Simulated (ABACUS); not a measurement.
## MgTe: 7 runs along one coordinate

System: MgTe (2 atoms in the cell).
Method: Kohn-Sham DFT of a periodic cell, PBE, PseudoDojo NC SR 0.4.1 PBE standard, no spin polarisation (ABACUS 3.10.1).

The 7 runs differ only in the geometry, by an even scaling of the cell at fixed fractional positions. The structure derives from a Materials Project entry.

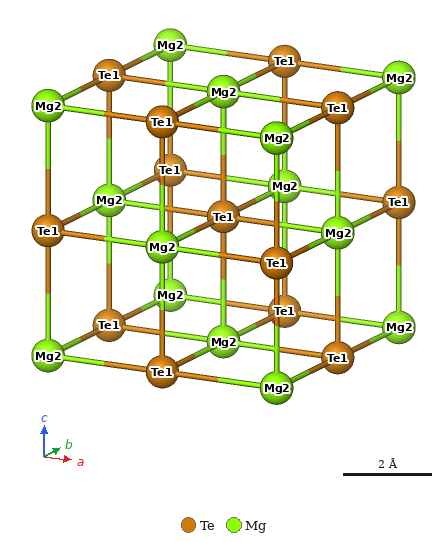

Figure 1. The structure of run 4 (ball-and-stick view of the cell 4 times as large as that of the calculation, set on its symmetry axes, seen at an oblique angle; atoms are numbered from 1 in the order of the input).

### Input file of run 4
```
INPUT_PARAMETERS
suffix              MgTe
calculation         scf
basis_type          pw
pseudo_dir          ./
symmetry            1
dft_functional      pbe
ecutwfc             84
pseudo_rcut         10
nspin               1
nbands              17
ks_solver           dav
smearing_method     fd
smearing_sigma      0.00367493
scf_thr             1e-08
scf_nmax            100
mixing_type         broyden
mixing_beta         0.7
cal_force           1
cal_stress          1
kpar                4
```

### File STRU of run 4
```
ATOMIC_SPECIES
Te 127.6000 Te.upf
Mg 24.3050 Mg.upf

LATTICE_CONSTANT
1.8897261246

LATTICE_VECTORS
0.0000000000 2.9723952200 2.9723952200
2.9723952200 0.0000000000 2.9723952200
2.9723952200 2.9723952200 0.0000000000

ATOMIC_POSITIONS
Direct

Te
0.0
1
0.5000000000 0.5000000000 0.5000000000 1 1 1

Mg
0.0
1
0.0000000000 0.0000000000 0.0000000000 1 1 1
```

### File KPT of run 4
```
K_POINTS
0
Gamma
8 8 8 0 0 0
```

Command:
```bash
OMP_NUM_THREADS=1 mpirun -np 4 abacus > log
```

Run 3 differs from it as follows:
```diff
-0.0000000000 2.9723952200 2.9723952200
-2.9723952200 0.0000000000 2.9723952200
-2.9723952200 2.9723952200 0.0000000000
+0.0000000000 2.9524456577 2.9524456577
+2.9524456577 0.0000000000 2.9524456577
+2.9524456577 2.9524456577 0.0000000000
```

### Results, with one run withheld

```tsv
run	volume per atom (Å³)	free energy per atom, from the lowest run given (meV)	pressure (GPa)	gap on the mesh (eV)
1	24.686	25.04	4.25	0.48
2	25.211	13.16	2.96	0.47
3	25.736	?	?	?
4	26.262	1.04	0.77	0.45
5	26.787	0.00	−0.17	0.44
6	27.312	1.89	−1.02	0.43
7	27.837	6.43	−1.79	0.41
```

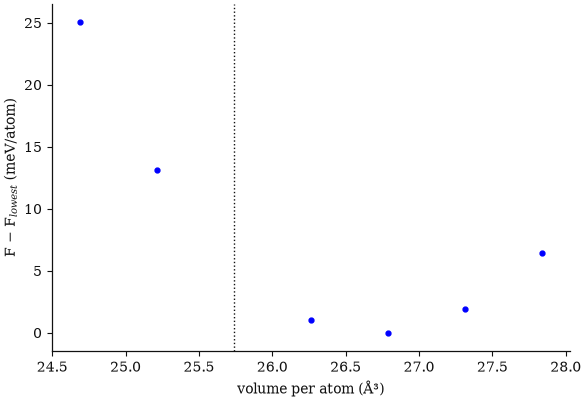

Figure 2. Free energy per atom of the runs given; the dotted line marks run 3.

Estimate the energy of run 3 from the others.

A cubic polynomial in V^(−2/3) (the Birch–Murnaghan form), fitted to the 6 runs given, misses them by at most 0.01 meV per atom. With x = V^(−2/3) − 0.11305 Å⁻², it reads F = 0.81084 + 1530.8 x + 6.9196e+05 x² + 9.0732e+05 x³ (meV per atom). At run 3 it gives 5.30 meV per atom, and the run itself gives 5.32. The slope of the fit gives a pressure −dF/dV of 1.83 GPa there, and the run prints 1.81 GPa. The fit has its minimum at 26.700 Å³ per atom, where V d²F/dV² gives 46 GPa: the bulk modulus at this level, since symmetry fixes the shape and the positions. The gap on the mesh goes, without turning, from 0.48 eV in run 1 to 0.41 eV in run 7; run 3 has 0.46 eV. These are gaps of this functional on this mesh, which can miss the band edges; they aren't the measured gap.

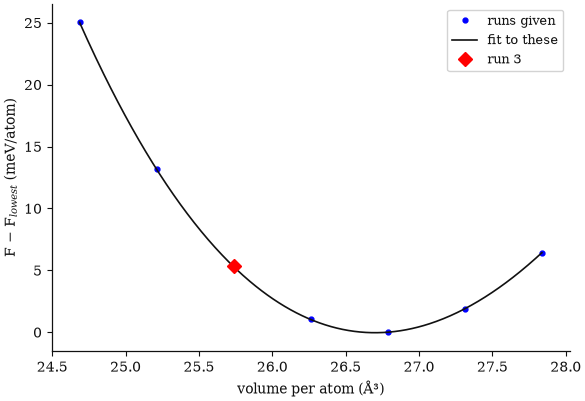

Figure 3. The fit and the withheld run.

### Some lines of the output (run 3)
```
[...]
                          Volume (Bohr^3) = 347.354
                             Volume (A^3) = 51.4725
 E_Fermi        0.6078003850         8.2695484827
 E_Fermi        0.6173407047         8.3993511917
 E_Fermi        0.6162443304         8.3844342532
 E_Fermi        0.6162126823         8.3840036597
 E_Fermi        0.6161309468         8.3828915912
 E_Fermi        0.6161530764         8.3831926799
 E_KS(sigma->0) -328.6289273568      -4471.2259396809
 E_Fermi        0.6161554746         8.3832253080
 final etot is -4471.2260111 eV
 EFERMI = 8.383225308 eV
 TOTAL-PRESSURE: 18.073610 KBAR
 !FINAL_ETOT_IS -4471.2260111254636286 eV
```

Time and hardware: 7 timed runs behind this (PBE equation of state; inputs of 2 atoms) took 8 to 9.1 s of wall time each (median 8.8 s), on 4 MPI ranks of Intel Xeon Platinum 8488C (Sapphire Rapids). The hosts were shared, so the times are rough.
